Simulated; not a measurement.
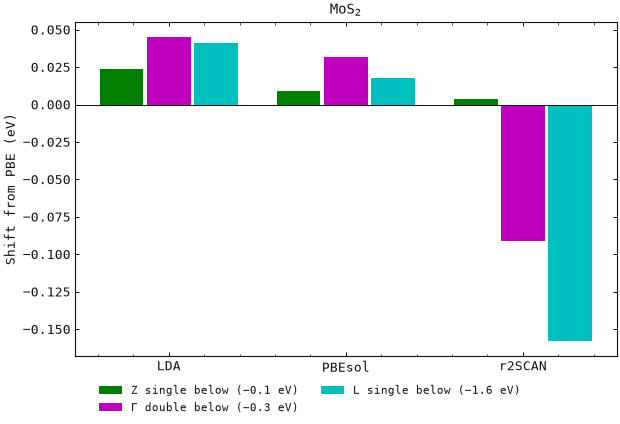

Levels near the Fermi level of MoS$_{2}$, space group R-3m (No. 166), 3 atoms in the primitive cell (a = 3.171 Å, c = 18.345 Å (hexagonal axes)), a metal, by four methods on one cell, as shifts from PBE. Each level is counted from the Fermi level of its run and named by k point, degeneracy (spin aside) and side; the legend gives its PBE energy. In reduced coordinates of the cell that was run, Z is (0.5, 0.5, 0.5) and L is (0.5, 0, 0). The cell is at 8 GPa in PBE.

Which method departs most from PBE, and how?

r2SCAN: it moves Z single below by 0.00 eV, Γ double below by −0.09 eV and L single below by −0.16 eV. At these levels the other methods stay within 0.04 eV of PBE.

| method | Z single below (eV) | Γ double below (eV) | L single below (eV) |
| --- | --- | --- | --- |
| LDA | −0.06 | −0.24 | −1.60 |
| PBE | −0.08 | −0.29 | −1.64 |
| PBEsol | −0.07 | −0.26 | −1.63 |
| r2SCAN | −0.08 | −0.38 | −1.80 |

Settings. LDA: all-electron LAPW, 10×10×10 k mesh, Fermi-Dirac smearing of 0.05 eV. PBE: all-electron LAPW, 10×10×10 k mesh, Fermi-Dirac smearing of 0.05 eV. PBEsol: all-electron LAPW, 10×10×10 k mesh, Fermi-Dirac smearing of 0.05 eV. r2SCAN: all-electron LAPW, 10×10×10 k mesh, Fermi-Dirac smearing of 0.05 eV. No run carries moments or holds spin-orbit coupling.

The cell's inner coordinates are idealised or old. Spin-orbit coupling is left out, which matters for Mo. The usual form of MoS2 is the layered 2H or 3R polytype. The Fermi levels are those of this mesh and smearing.

Wall-clock times with 3 atoms in the input: LDA band structure, 11 s; PBEsol band structure, 11 s; r2SCAN band structure, 13 s; PBE single point, 30 s. They ran on 2 threads of AMD EPYC 7R43 (Zen 3) or Intel Xeon 6975P-C (Granite Rapids). The times give a sense of scale, and aren't a controlled comparison. The hosts were shared, so the times are rough. The program was a development build.
